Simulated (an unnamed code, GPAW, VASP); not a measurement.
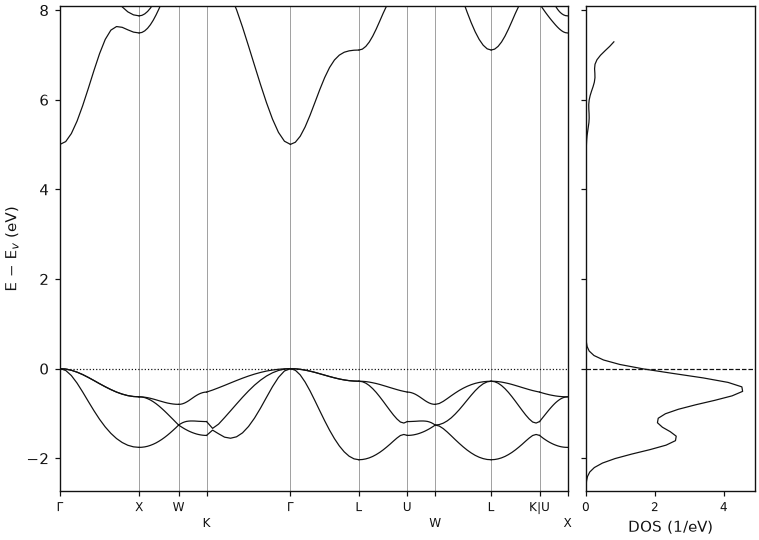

Band structure and density of states. Energies are counted from the top of the valence band. The DOS curve is built from the levels of the k mesh with Gaussians 0.55 eV wide, which also blur the band edges; ripples of that width can come from the mesh.

Question: Which of these calculations gave it?
A. rocksalt NaCl, space group Fm-3m (No. 225), 2 atoms in the primitive cell (cubic a = 5.603 Å); PBEsol
B. SnSb, space group R-3m (No. 166), 2 atoms in the primitive cell, volume scaled by a factor 0.92 (a = 4.189 Å, c = 10.427 Å (hexagonal axes)); RPBE
C. HfS₃, space group P2_1/m, 8 atoms in the cell (a = 5.13 Å, b = 3.60 Å, c = 9.17 Å, α = 90.00°, β = 97.56°, γ = 90.00°); r2SCAN

Answer: A. The material is gapped. The gap along this path is 5.00 eV and direct: both edges lie at Γ. Three bands meet at the valence-band top at Γ: it is triply degenerate (spin aside). The direct gaps are 8.12 eV at X, 5.00 eV at Γ and 7.39 eV at L. A face-centred cubic lattice: the path Γ–X–W–K–Γ–L–U–W–L–K|U–X runs through the special points of its Brillouin zone.

Computed with VASP 6.6.1: PBEsol, VASP PAW PBE potentials, release 64 (Na_pv, Cl), no spin polarisation, no spin-orbit coupling, 8×8×8 k mesh, 520 eV cutoff.

The PAW data sets were made with another functional. LDA, GGA and most meta-GGA functionals understate gaps.

Run time:

- VASP: 30 s of wall time on 1 core of an Intel Xeon Platinum 8488C (Sapphire Rapids), started by `mpirun -np 1 vasp_std > vasp.out`.

The time is that of one run on a shared host, so it is rough.
